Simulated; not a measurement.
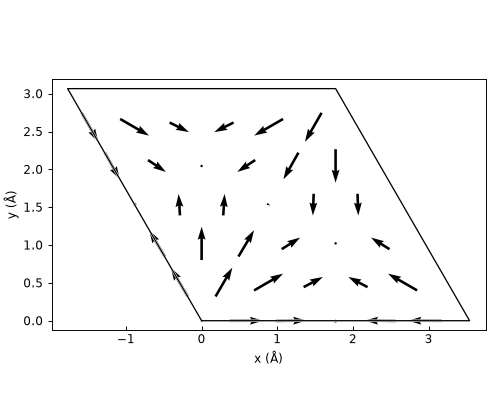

CO on a two-dimensional sheet of PtS₂ (1T type) (3 atoms of substrate and one adsorbate in a 1 × 1 cell). 
- CO (O end down) is moved over the surface cell at a fixed height above a rigid substrate; the origin of the map has the adsorbate above S3; the height is held at 2.90 Å.
- Places are given modulo a cell vector. The map is drawn in real space over the plane of the surface.
- The scan uses a 6 × 6 grid; 10 points were computed and 26 follow by symmetry.
- With one adsorbate in each 1 × 1 cell, its nearest image is 3.5 Å away, so neighbouring adsorbates interact. At a fixed height the lowest place need not be the adsorption site.
- Theory: DFT PBE+D3(BJ), scalar-relativistic, plane waves, PAW. Settings: cutoff 420 eV, k-mesh 9×9×1, gaussian smearing 0.05 eV, no spin polarisation.

The picture shows arrows along the force (downhill), their lengths compressed, the outline of one cell of the plane.

Question: The arrows alone are given. Where are the wells?

Answer: The arrows converge at a threefold hollow over a second-layer Pt atom, (4/6, 2/6) of the cell vectors; a threefold hollow over a third-layer S atom, (2/6, 4/6) of the cell vectors (1.4 meV up) (read from the interpolated surface).

The energy map of the same scan:

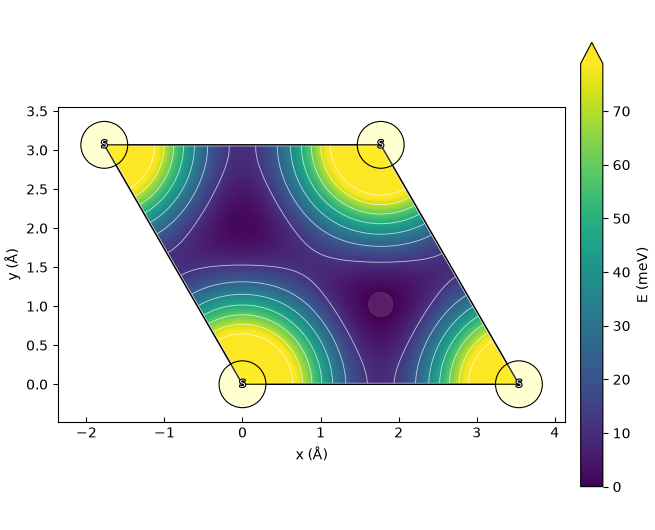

Energies are in meV, from the lowest grid point; between grid points the surface is interpolated.

PAW datasets: the set soft_1.

The run behind this (5 atoms in its input) needed 2.9 min of wall time on one thread of Arm Neoverse V2. Launch command: `dft run input.yaml --threads 1 --pin off --max-ram 3072MiB --backend cpu --events-out ev --progress --plain --runs-dir out`. The host was shared with other jobs. The program was a development build.
